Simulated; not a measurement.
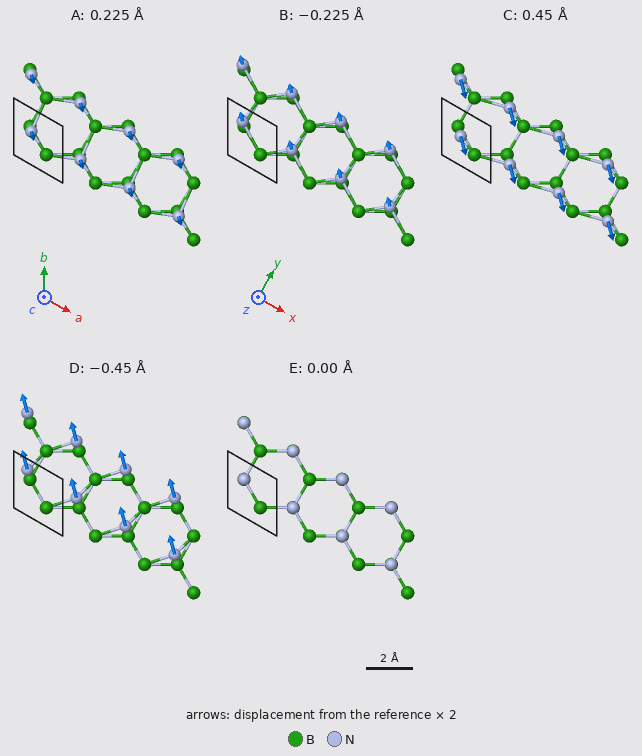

A scan of solid BN (P6_3/mmc): an N atom (one in each cell of 4 atoms) is moved along Cartesian [1 -1 0], all else fixed. A ball-and-stick model of the cell of the calculation, repeated 4 × 2 × 1 with one cell outlined, seen along the c axis. Blue arrows: displacements from the reference.

The calculation used DFT PBEsol, scalar-relativistic, plane waves, PAW. Settings: plane-wave cutoff 420 eV; k-point mesh 12 × 12 × 4; occupations gaussian; smearing width 0.05 eV; no spin polarisation. Energies (free energies at the smearing named) are counted from the relaxed crystal.

### Rank the frames from lowest to highest energy.

Lowest first: E (the displacement 0.00 Å, 0.00 eV/cell), B (the displacement −0.225 Å, 0.89 eV/cell), A (the displacement 0.225 Å, 1.27 eV/cell), D (the displacement −0.45 Å, 2.83 eV/cell), C (the displacement 0.45 Å, 6.86 eV/cell). Over the whole scan: of the computed points the lowest is at the displacement 0.00 Å, 0.00 eV/cell. The end points stand at 2.83 eV/cell (−0.45 Å) and 6.86 eV/cell (0.45 Å). A fit over the points gives a curvature at zero of about 43 eV/Å². The well is lopsided: at ±0.4500 Å the energy is 2.4 times higher on the positive side. At the highest point the shortest interatomic distance is 1.02 Å, against 1.45 Å in the reference. The distortion takes the space group from P6_3/mmc to Pm.

Run times: 10 of the runs behind this (PBEsol single point; inputs of 4 atoms) needed 1.6 to 11 s of wall time each (median 7.5 s), on one thread of AMD EPYC 7R43 (Zen 3). Launch command: `dft run input.yaml --threads 1 --pin off --max-ram 2560MiB --backend cpu --events-out ev --progress --plain --runs-dir out`. The hosts were shared with other jobs. The program was a development build.
